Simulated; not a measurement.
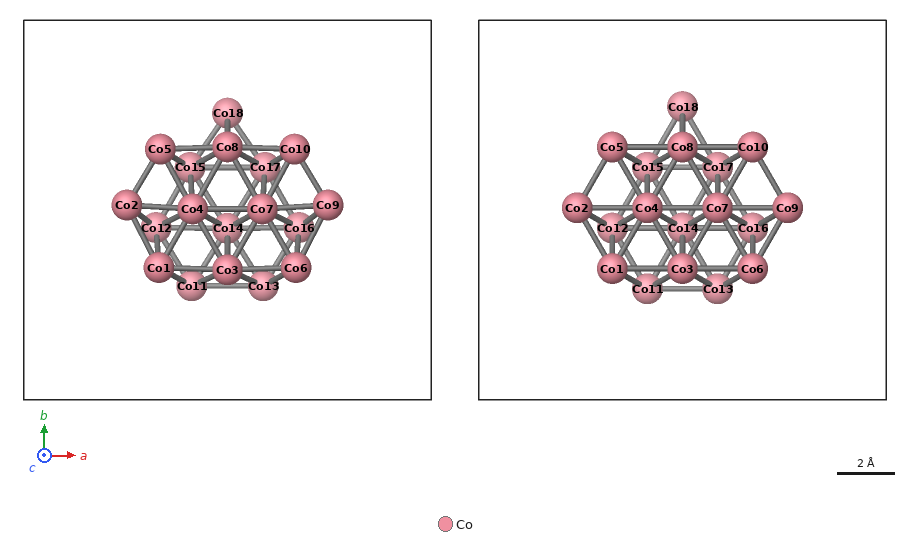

Two geometries of a wire of composition Co, drawn at one scale. One is the start of a relaxation, the other its converged end. The picture is a ball-and-stick view of the cell of the calculation, with the vacuum cut short (origin shifted), seen along the c axis.

These are results of an electronic-structure code, DFT PBE, scalar-relativistic, plane waves, PAW, not measurements. (plane-wave cutoff 420 eV; k-point mesh 1 × 1 × 13; occupations gaussian; smearing width 0.05 eV; collinear spin; cell relaxed at fixed a, b, alpha, beta, gamma; force threshold 0.02 eV/Å; at most 45 steps)

### Which one is relaxed?

The left one is the relaxed one. Case: wire along [0 0 1], 18 atoms a period. The largest move relative to the structure's centre is that of Co18, 0.23 Å. Along the periodic axis the drawn cell goes c 4.034 → 3.910 Å (−3.1 %). Among the contacts that change: Co8–Co18 2.478 → 2.294 Å, Co2–Co5 2.492 → 2.315 Å, Co15–Co17 2.492 → 2.659 Å, Co10–Co17 2.478 → 2.315 Å. Bond angles that change, for instance: Co15–Co18–Co17 60.0° → 69.1°, Co8–Co18–Co8 109.0° → 116.9°, Co17–Co10–Co17 109.0° → 115.2°. Over 5 accepted moves (6 points after the start) the energy falls by 1.179 eV per cell of the calculation. Largest force component: 1.5 eV/Å at the start, 0.012 eV/Å at the end. The SCF was repeated once at an unchanged geometry on a basis and grid sized afresh for the cell, which shifted the energy by 6.1 meV per cell of the calculation at most. Cost: 21 min on 4 threads of Arm Neoverse V2, on a shared host, peak memory 4.9 GiB.
